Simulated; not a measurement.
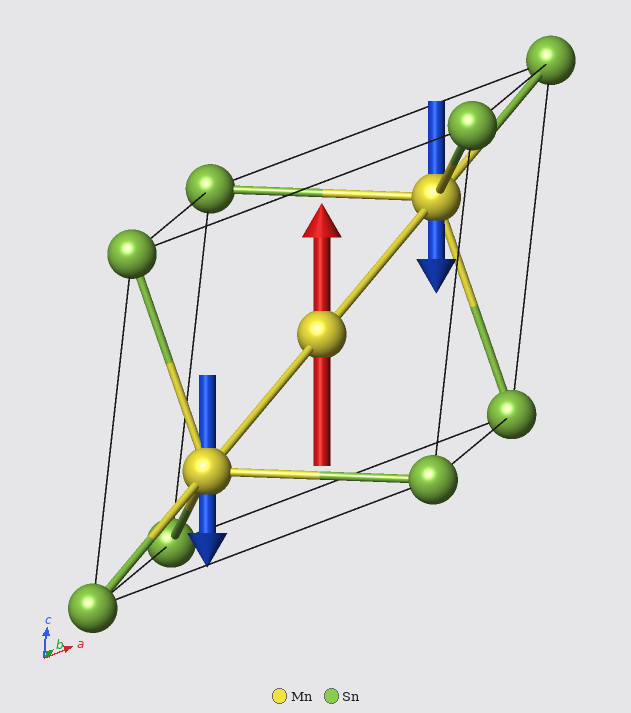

The crystal in a ball-and-stick representation, seen slightly off an axis. The parallelepiped is the simulation cell. Arrows are the site magnetic moments above 0.25 μB; longer means larger, and red and blue are up and down (without spin-orbit coupling the axis itself is arbitrary).

This is the state reached for Mn$_{3}$Sn. Method: DFT PBEsol, scalar-relativistic, plane waves, PAW; wavefunction cutoff 420 eV, the zone sampled with 12×12×12 points, Gaussian smearing of 0.1 eV, collinear spins.

Q: Characterise the magnetic order.

A: Ferrimagnetic (within this cell). Site moments: 1 Mn +2.9 μB and 2 Mn −1.0 μB. The net spin moment of the whole cell is 1.0 μB.

Source of the structure: a structure as deposited in the Crystallography Open Database, with elements exchanged, so it need not be a known form of the compound. The geometry was optimised with DFT PBEsol, scalar-relativistic, plane waves, PAW.

Cost: the PBEsol cell relaxation behind this (4 atoms in its input) took 38 s (wall time) on one thread of Intel Xeon 6975P-C (Granite Rapids), with a peak memory of 0.57 GiB. The host was shared with other jobs. The program was a development build.
